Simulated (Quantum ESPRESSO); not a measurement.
MoSi$_{2}$: single-point calculation

- system: MoSi$_{2}$ (3 atoms in the cell)
- method: Kohn-Sham DFT of a periodic cell, PBE, SSSP 1.3 efficiency PBE, no spin polarisation (Quantum ESPRESSO 7.5)

The structure derives from an entry of the Crystallography Open Database.

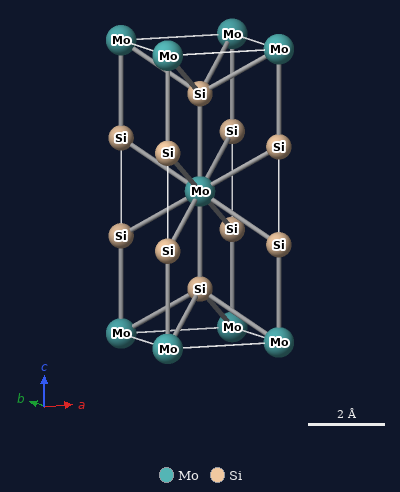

The input geometry (ball-and-stick view of the cell 2 times as large as that of the calculation, set on its symmetry axes, seen slightly off an axis). An atom can appear more than once, as a periodic image.

Summary

- outcome: converged
- space group (tolerance 0.01 Å): I4/mmm (139)
- electrons treated: 22
- free energy: −2178.1965 eV
- Fermi energy: 16.030 eV
- gap on the k-point mesh: none (metallic)
- pressure: 2.07 GPa
- hardware: 2 threads of Intel Xeon (Sapphire Rapids), 16 GiB of memory available, shared host
- wall time: 66 s (CPU time 2.2 min)
- peak memory: 0.38 GiB

Input
```
&CONTROL
  calculation = 'scf'
  prefix = 'pwscf'
  outdir = './tmp'
  pseudo_dir = './pseudo'
  tstress = .true.
  disk_io = 'nowf'
/
&SYSTEM
  ibrav = 0
  nat = 3
  ntyp = 2
  ecutwfc = 60
  ecutrho = 440
  nbnd = 18
  occupations = 'smearing'
  smearing = 'fd'
  degauss = 0.00367493
/
&ELECTRONS
  conv_thr = 6d-10
  electron_maxstep = 120
  mixing_beta = 0.5
/
ATOMIC_SPECIES
Mo    95.9500 Mo_ONCV_PBE-1.0.oncvpsp.upf
Si    28.0850 Si.pbe-n-rrkjus_psl.1.0.0.UPF
CELL_PARAMETERS angstrom
  -1.6000000000    1.6000000000    3.9305000000
   1.6000000000   -1.6000000000    3.9305000000
   1.6000000000    1.6000000000   -3.9305000000
ATOMIC_POSITIONS crystal
Mo     0.0000000000    0.0000000000    0.0000000000
Si     0.6670000000    0.6670000000    0.0000000000
Si     0.3330000000    0.3330000000    0.0000000000
K_POINTS automatic
12 12 12 0 0 0
```

Command:
```bash
OMP_NUM_THREADS=1 mpirun -n 2 pw.x -nk 2 -in pw.in > pw.out
```

What the program printed
```
This program is part of the open-source Quantum ESPRESSO suite
     for quantum simulation of materials; please cite
         "P. Giannozzi et al., J. Phys.:Condens. Matter 21 395502 (2009);
         "P. Giannozzi et al., J. Phys.:Condens. Matter 29 465901 (2017);
         "P. Giannozzi et al., J. Chem. Phys. 152 154105 (2020);
          URL
     in publications or presentations arising from this work. More details at

     Message from routine setup:
     using ibrav=0 with symmetry is DISCOURAGED, use correct ibrav instead

     K-points division:     npool     =       2
     Subspace diagonalization in iterative solution of the eigenvalue problem:
     a serial algorithm will be used

     G-vector sticks info
     --------------------
     sticks:   dense  smooth     PW     G-vecs:    dense   smooth      PW
     Sum        2225    1209    433                42281    17001    3629

     Using Slab Decomposition

     bravais-lattice index     =            0
     lattice parameter (alat)  =       8.5705  a.u.
     unit-cell volume          =     271.6091 (a.u.)^3
     number of atoms/cell      =            3
     number of atomic types    =            2
     number of electrons       =        22.00
     number of Kohn-Sham states=           18
     kinetic-energy cutoff     =      60.0000  Ry
     charge density cutoff     =     440.0000  Ry
     scf convergence threshold =      6.0E-10
     mixing beta               =       0.5000
     number of iterations used =            8  plain     mixing
     Exchange-correlation= PBE
                           (   1   4   3   4   0   0   0)

     celldm(1)=   8.570451  celldm(2)=   0.000000  celldm(3)=   0.000000
     celldm(4)=   0.000000  celldm(5)=   0.000000  celldm(6)=   0.000000

     crystal axes: (cart. coord. in units of alat)
               a(1) = (  -0.352789   0.352789   0.866649 )
               a(2) = (   0.352789  -0.352789   0.866649 )
               a(3) = (   0.352789   0.352789  -0.866649 )

     reciprocal axes: (cart. coord. in units 2 pi/alat)
               b(1) = ( -0.000000  1.417277  0.576935 )
               b(2) = (  1.417277 -0.000000  0.576935 )
               b(3) = (  1.417277  1.417277  0.000000 )

     PseudoPot. # 1 for Mo read from file:
     Mo_ONCV_PBE-1.0.oncvpsp.upf
     Pseudo is Norm-conserving, Zval = 14.0
     Generated using ONCVPSP code by D. R. Hamann
     Using radial grid of 1526 points,  6 beta functions with:
                l(1) =   0
                l(2) =   0
                l(3) =   1
                l(4) =   1
                l(5) =   2
                l(6) =   2

     PseudoPot. # 2 for Si read from file:
     Si.pbe-n-rrkjus_psl.1.0.0.UPF
     Pseudo is Ultrasoft + core correction, Zval =  4.0
     Generated using "atomic" code by A. Dal Corso  v.5.1
     Using radial grid of 1141 points,  6 beta functions with:
                l(1) =   0
                l(2) =   0
                l(3) =   1
                l(4) =   1
                l(5) =   2
                l(6) =   2
     Q(r) pseudized with 0 coefficients

     atomic species   valence    mass     pseudopotential
     Mo               14.00    95.95000     Mo( 1.00)
     Si                4.00    28.08500     Si( 1.00)

     16 Sym. Ops., with inversion, found

   Cartesian axes

     site n.     atom                  positions (alat units)
         1        Mo     tau(   1) = (   0.0000000   0.0000000   0.0000000  )
         2        Si     tau(   2) = (   0.0000000   0.0000000   1.1561091  )
         3        Si     tau(   3) = (   0.0000000   0.0000000   0.5771879  )

     number of k points=   163  Fermi-Dirac smearing, width (Ry)=  0.0037

     Number of k-points >= 100: set verbosity='high' to print them.

     Dense  grid:    42281 G-vectors     FFT dimensions: (  60,  60,  60)

     Smooth grid:    17001 G-vectors     FFT dimensions: (  45,  45,  45)

     Initial potential from superposition of free atoms

     starting charge      21.9979, renormalised to      22.0000
     Starting wfcs are   18 randomized atomic wfcs

     Self-consistent Calculation

     iteration #  1     ecut=    60.00 Ry     beta= 0.50
     Davidson diagonalization with overlap
     ethr =  1.00E-02,  avg # of iterations =  4.6

     Threshold (ethr) on eigenvalues was too large:
     Diagonalizing with lowered threshold

     Davidson diagonalization with overlap
     ethr =  2.93E-04,  avg # of iterations =  2.3

     total energy              =    -160.08270620 Ry
     estimated scf accuracy    <       0.06348255 Ry

     iteration #  2     ecut=    60.00 Ry     beta= 0.50
     Davidson diagonalization with overlap
     ethr =  2.89E-04,  avg # of iterations =  2.3

     total energy              =    -160.08666812 Ry
     estimated scf accuracy    <       0.03926455 Ry

     iteration #  3     ecut=    60.00 Ry     beta= 0.50
     Davidson diagonalization with overlap
     ethr =  1.78E-04,  avg # of iterations =  1.8

     total energy              =    -160.09389016 Ry
     estimated scf accuracy    <       0.00509365 Ry

     iteration #  4     ecut=    60.00 Ry     beta= 0.50
     Davidson diagonalization with overlap
     ethr =  2.32E-05,  avg # of iterations =  2.3

     total energy              =    -160.09447011 Ry
     estimated scf accuracy    <       0.00009937 Ry

     iteration #  5     ecut=    60.00 Ry     beta= 0.50
     Davidson diagonalization with overlap
     ethr =  4.52E-07,  avg # of iterations =  4.4

     total energy              =    -160.09448905 Ry
     estimated scf accuracy    <       0.00001068 Ry

     iteration #  6     ecut=    60.00 Ry     beta= 0.50
     Davidson diagonalization with overlap
     ethr =  4.86E-08,  avg # of iterations =  1.6

     total energy              =    -160.09449044 Ry
     estimated scf accuracy    <       0.00000019 Ry

     iteration #  7     ecut=    60.00 Ry     beta= 0.50
     Davidson diagonalization with overlap
     ethr =  8.49E-10,  avg # of iterations =  3.5

     total energy              =    -160.09449054 Ry
     estimated scf accuracy    <       0.00000004 Ry

     iteration #  8     ecut=    60.00 Ry     beta= 0.50
     Davidson diagonalization with overlap
     ethr =  1.83E-10,  avg # of iterations =  2.0

     total energy              =    -160.09449055 Ry
     estimated scf accuracy    <          1.1E-09 Ry

     iteration #  9     ecut=    60.00 Ry     beta= 0.50
     Davidson diagonalization with overlap
     ethr =  4.91E-12,  avg # of iterations =  2.5

     End of self-consistent calculation

     Number of k-points >= 100: set verbosity='high' to print the bands.

     the Fermi energy is    16.0304 ev

!    total energy              =    -160.09449055 Ry
     estimated scf accuracy    <          1.0E-10 Ry
     smearing contrib. (-TS)   =      -0.00016670 Ry
     internal energy E=F+TS    =    -160.09432384 Ry

     The total energy is F=E-TS. E is the sum of the following terms:
     one-electron contribution =     -36.79087087 Ry
     hartree contribution      =      30.51297828 Ry
     xc contribution           =     -28.31587034 Ry
     ewald contribution        =    -125.50056092 Ry

     convergence has been achieved in   9 iterations

     Computing stress (Cartesian axis) and pressure

          total   stress  (Ry/bohr**3)                   (kbar)     P=       20.70
   0.00016714   0.00000000   0.00000000           24.59        0.00        0.00
   0.00000000   0.00016714   0.00000000            0.00       24.59        0.00
   0.00000000   0.00000000   0.00008790            0.00        0.00       12.93

=------------------------------------------------------------------------------=
   JOB DONE.
=------------------------------------------------------------------------------=
```

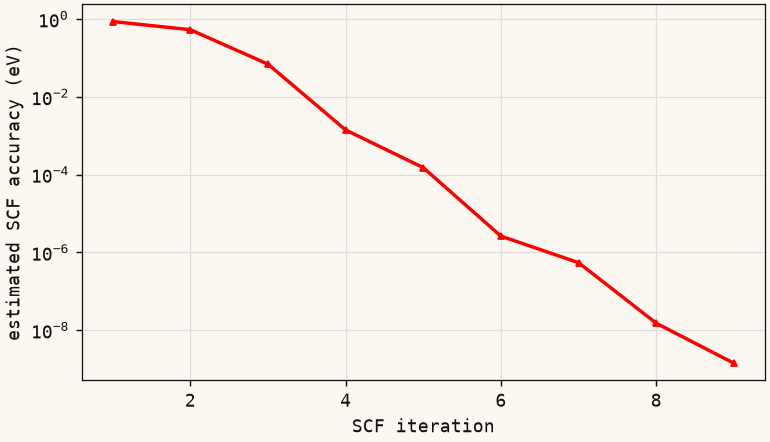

Convergence of the self-consistent field: estimated SCF accuracy against the iteration. The field takes 9 iterations in all.
